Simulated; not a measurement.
System: Ag.

```yaml
crystal:
  lattice:
    - [2.95019, 2.95019, 0.00000]
    - [-2.95019, 2.95019, 0.00000]
    - [0.00000, 0.00000, 4.17157]
  atoms:
    - { symbol: Ag, position: [0.00000, 0.00000, 0.00000] }
    - { symbol: Ag, position: [0.00000, 0.50000, 0.50000] }
    - { symbol: Ag, position: [0.50000, 0.50000, 0.00000] }
    - { symbol: Ag, position: [0.50000, 0.00000, 0.50000] }
```

Space group Fm-3m (the run itself found I4/mmm); a cell that goes back to a database of computed crystals (as listed there, or changed since), not necessarily the ambient phase; computed pressure about −8 GPa in this cell; computed without spin polarisation.

All numbers below come from an electronic-structure code, DFT PBEsol, scalar-relativistic, plane waves, PAW.

What will maps of the valence pseudo-density and electron localisation function show?

Ag–Ag (2.95 Å): ρ is about 0.2 e/Å³ halfway; the ELF is about 0.15 at the midpoint: no localised pair shows between them.

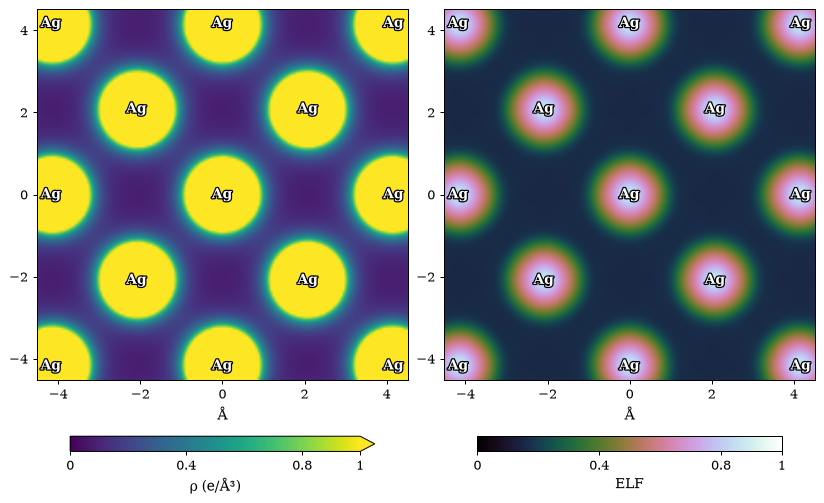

Computed valence pseudo-density and electron localisation function on the (010) plane of the conventional cell, in this order. 

The density is the valence pseudo-density of a PAW calculation; it isn't the true density close to the nuclei.

Timing: a run of the PBEsol single point behind this took 6.7 s of wall time on one thread of Intel Xeon 6975P-C (Granite Rapids), with a peak memory of 0.49 GiB. Launch command: `dft run input.yaml --threads 1 --pin off --max-ram 2560MiB --backend cpu --events-out ev --progress --plain --runs-dir out`. The host was shared, and the program was a development build.
